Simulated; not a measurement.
# Calculations on CdTe

Part 1: Relaxation

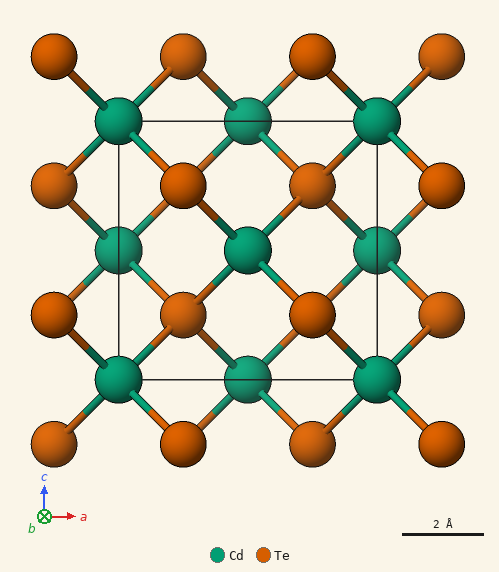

Starting structure of crystalline CdTe (set up in F-43m). Style: ball-and-stick. Shown: the conventional cell (4 times the calculation's cell), along the b axis. Lengths and directions refer to the drawn axes.

The calculation used DFT PBEsol, scalar-relativistic, plane waves, PAW.

Input file:
```yaml
crystal:
  lattice:
    - [0.0, 3.205, 3.205]
    - [3.205, 0.0, 3.205]
    - [3.205, 3.205, 0.0]
  atoms:
    - { symbol: Cd, position: [0.0, 0.0, 0.0] }
    - { symbol: Te, position: [0.75, 0.75, 0.75] }
basis:
  ecutwfc: 420
kpoints:
  mp_grid: { grid: [8, 8, 8] }
hamiltonian:
  xc: pbesol
scf:
  occupations: { method: gaussian, width: 0.02 }
output:
  forces: true
  stress: true
  eigenvalues: true
  write_density: true
  write_potential: true
  elf: true
  volumetric_format: npy
relax:
  adjacent_minimum: "off"
  f_tol: 0.005
  max_steps: 80
  cell: { stress_tol: 0.05 }
```

Launched with:
```bash
dft run input.yaml --threads 1 --pin off --max-ram 2560MiB --backend cpu --events-out ev --progress --plain --runs-dir out
```

Question: Predict the outcome.

Answer: Over 3 accepted moves (4 points after the start) the energy falls by 6.2 meV per atom. All forces vanish by symmetry, so only the cell relaxes. The pressure goes from 1.67 to 0.00 GPa. At 1 point the geometry stayed and the basis and grid were re-selected for the new cell (energy shift of 0.2 meV per atom at most each time). The atoms keep their places relative to the cell (all moves are under 0.005 Å). The drawn cell changes as follows: a = b = c 6.410 → 6.489 Å (+1.2 %); the volume changes by +3.8 %. Some distances before and after: Cd1–Te2 2.776 → 2.810 Å. The space group stays F-43m (No. 216). The run took 6.3 s on 1 thread of AMD EPYC 9R45 96-Core Processor (Zen 5), on a shared host, peak memory 0.45 GiB.

The end point in the same view:

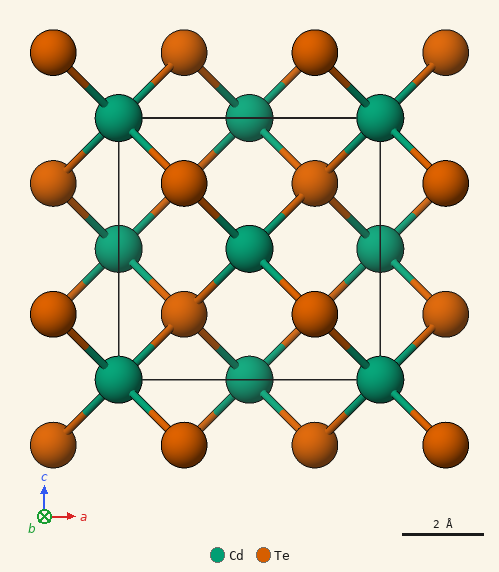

Part 2: Scan

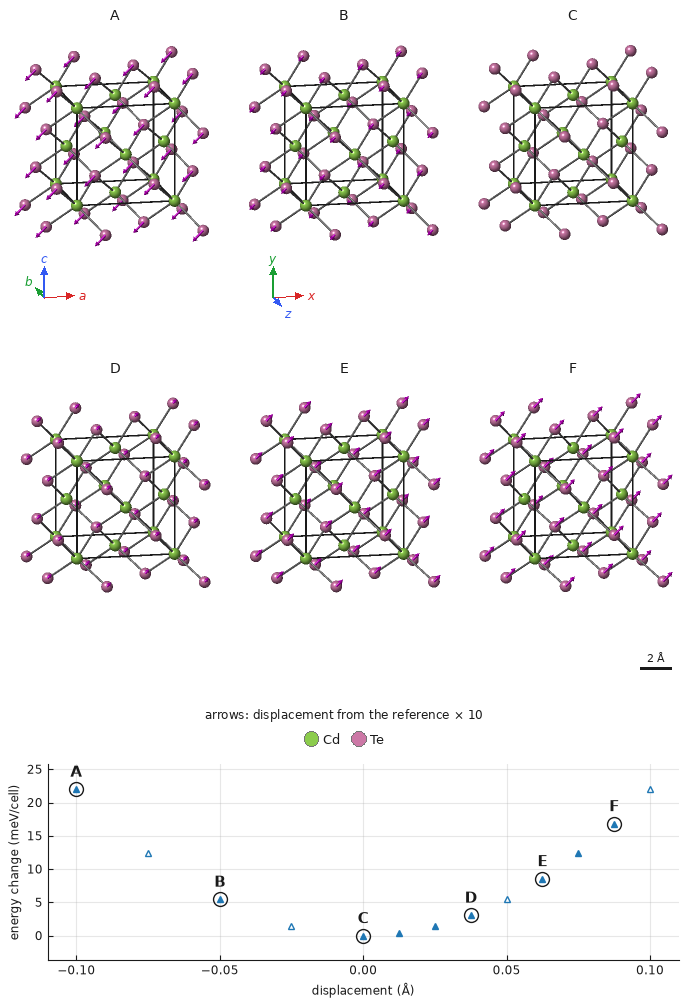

Energy scan for solid CdTe (F-43m), in which the whole Te sublattice is shifted rigidly, along Cartesian [1 1 0], all else fixed. The lettered frames are marked on the plot. Hollow markers are points alike by symmetry, not computed again. The picture is a ball-and-stick view of the conventional cell (4 times the calculation's cell), seen slightly off an axis. Purple arrows: displacements from the reference. Lengths and directions refer to the drawn axes.

The calculation used DFT PBEsol, scalar-relativistic, plane waves, PAW. Settings: plane-wave cutoff 420 eV; k-point mesh 8 × 8 × 8; occupations gaussian; smearing width 0.05 eV; no spin polarisation. Energies (free energies at the smearing named) are counted from the relaxed crystal.

What does the scan show?

Of the computed points the lowest is at the displacement 0.00 Å, 0.0 meV/cell. The end points stand at 22.0 meV/cell (−0.10 Å) and 22.0 meV/cell (0.10 Å). A fit over the points gives a curvature at zero of about 4.4 eV/Å² per cell. The well is symmetric. At the highest point the shortest interatomic distance is 2.73 Å, against 2.81 Å in the reference. The distortion takes the space group from F-43m to Cm.

Part 3: Scan

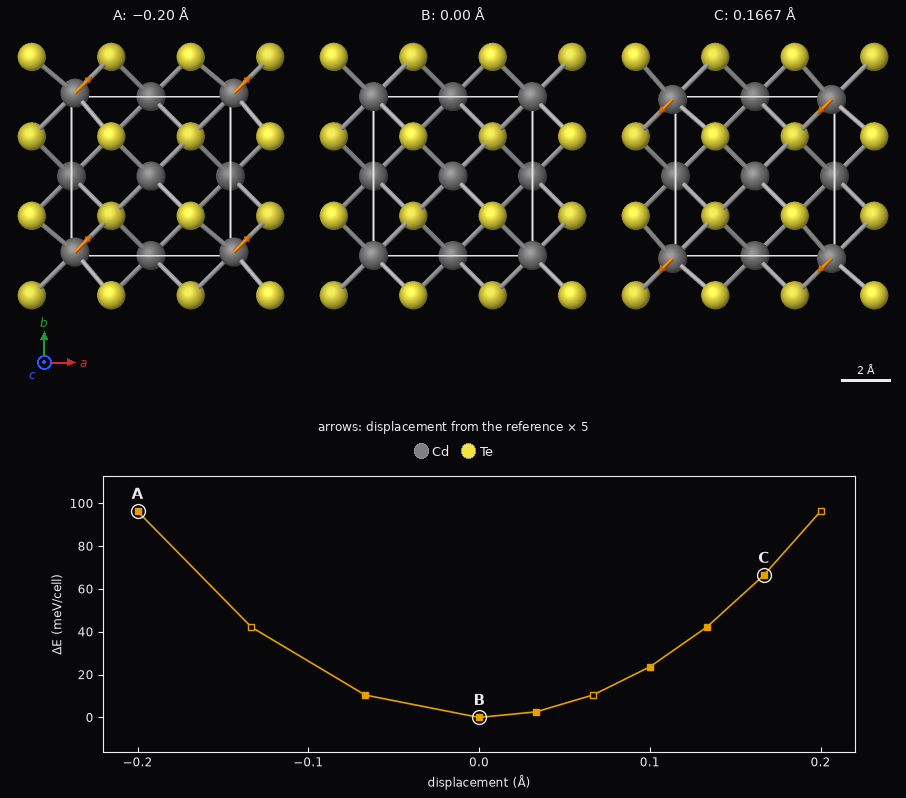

A scan of a crystal of CdTe (F-43m): a Cd atom (one in each cell of 8 atoms) is moved towards the nearest copy of atom 2 (Cd) at 4.589 Å, all else fixed. The lettered frames are marked on the plot. Hollow markers are points alike by symmetry, not computed again. Style: ball-and-stick. Shown: the cell of the calculation, along the c axis. Orange arrows: displacements from the reference.

Theory: DFT PBEsol, scalar-relativistic, plane waves, PAW. (plane-wave cutoff 420 eV; k-point mesh 4 × 4 × 4; occupations gaussian; smearing width 0.05 eV; no spin polarisation). Energies (free energies at the smearing named) are counted from the relaxed crystal.

**Describe the profile.**

The lowest computed point lies at the displacement 0.00 Å (0.0 meV/cell). The end points stand at 96.3 meV/cell (−0.20 Å) and 96.3 meV/cell (0.20 Å). A fit over the points gives a curvature at zero of about 4.7 eV/Å². The well is symmetric. At the highest point the shortest interatomic distance is 2.65 Å, against 2.81 Å in the reference. The distortion takes the space group from F-43m to Cm.
